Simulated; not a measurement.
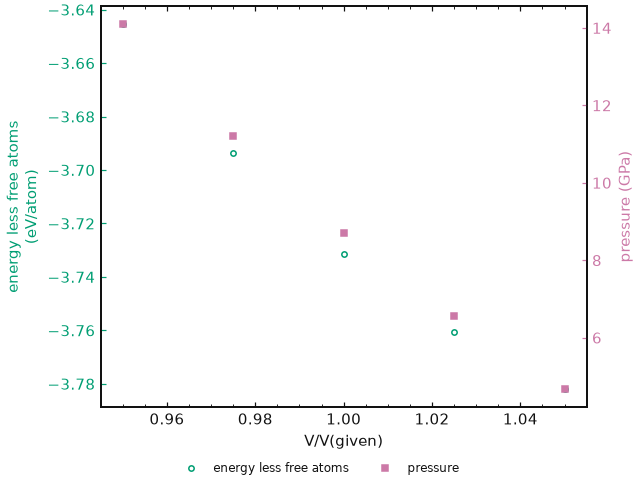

The figure shows the energy less free atoms and pressure against V/V(given) for Sb, space group Fm-3m (No. 225).

Cell as given: a = 3.260 Å, b = 3.260 Å, c = 3.260 Å, α = 60.00°, β = 60.00°, γ = 60.00°; 1 atom.

How it was computed, with an electronic-structure code: periodic Kohn-Sham DFT of a crystal at fixed atoms, scaled to the stated factor times the given cell; pressure positive in compression, energy less spherical unpolarised free atoms. Level: PBE.

method all-electron LAPW; relativity scalar; k mesh 12×12×12; occupations Fermi–Dirac; smearing width 0.05 eV; basis error target 1 (meV/atom); nucleus Gaussian.

V(given) is 24.49 Å³/atom.

The numbers behind the figure:

| V/V(given) | energy less free atoms (eV/atom) | pressure (GPa) |
| --- | --- | --- |
| 0.950 | −3.6454 | 14.099 |
| 0.975 | −3.6936 | 11.211 |
| 1.000 | −3.7316 | 8.709 |
| 1.025 | −3.7606 | 6.549 |
| 1.050 | −3.7820 | 4.669 |

Limits of the calculation: no spin-orbit coupling on heavy atoms; the volumes run don't bracket the minimum of the energy, so any equilibrium value is extrapolated.

Run times: 5 timed runs behind this took 2.6 to 7.5 s of wall time each (median 2.8 s), on one thread of Intel Xeon 6975P-C (Granite Rapids), where recorded. Some hosts were shared with other jobs. The program was a development build.
